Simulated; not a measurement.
System: Li2CaGeO4, space group I-42m (No. 121), 8 atoms in the cell.

```yaml
crystal:
  lattice:
    - [-2.59806, 2.59806, 3.33285]
    - [2.59806, -2.59806, 3.33285]
    - [2.59806, 2.59806, -3.33285]
  atoms:
    - { symbol: O, position: [0.34800, 0.34800, 0.39800] }
    - { symbol: O, position: [0.65200, 0.05000, 0.00000] }
    - { symbol: O, position: [0.95000, 0.95000, 0.60200] }
    - { symbol: O, position: [0.05000, 0.65200, 0.00000] }
    - { symbol: Ca, position: [0.50000, 0.50000, 0.00000] }
    - { symbol: Ge, position: [0.00000, 0.00000, 0.00000] }
    - { symbol: Li, position: [0.75000, 0.25000, 0.50000] }
    - { symbol: Li, position: [0.25000, 0.75000, 0.50000] }
```

Computed with an electronic-structure code: DFT with r2SCAN, PAW plane waves, no spin polarisation, 7×7×7 k mesh, Fermi-Dirac smearing of 0.1 eV.

What does the calculation give for the electronic structure? The path is Γ–X–P–N–Γ–M–S–S0–Γ–X–R.

The material is gapped. The gap along this path is 4.88 eV and indirect, from the valence-band top at M to the conduction-band bottom at Γ; the smallest direct gap is 5.03 eV, at Γ. The top valence level at M is a single band, not degenerate (spin aside). The top valence band spans 0.4 eV and the lowest conduction band 2.2 eV. The direct gaps are 7.06 eV at X, 7.21 eV at R and 7.38 eV at P.

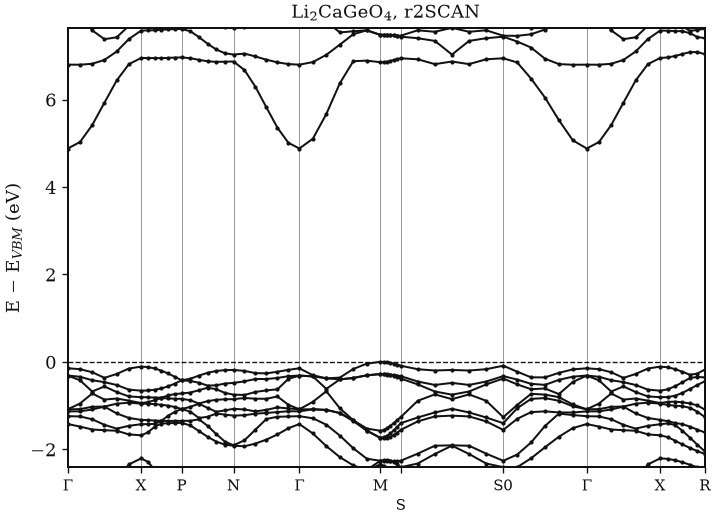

Band structure. Energies are counted from the top of the valence band. The path runs straight from each named point to the next. The path has few k points, so lines between them are rough.

Timing: the run behind this (8 atoms in its input) needed 98 s (wall time) on one thread (processor not recorded). The program was a development build.
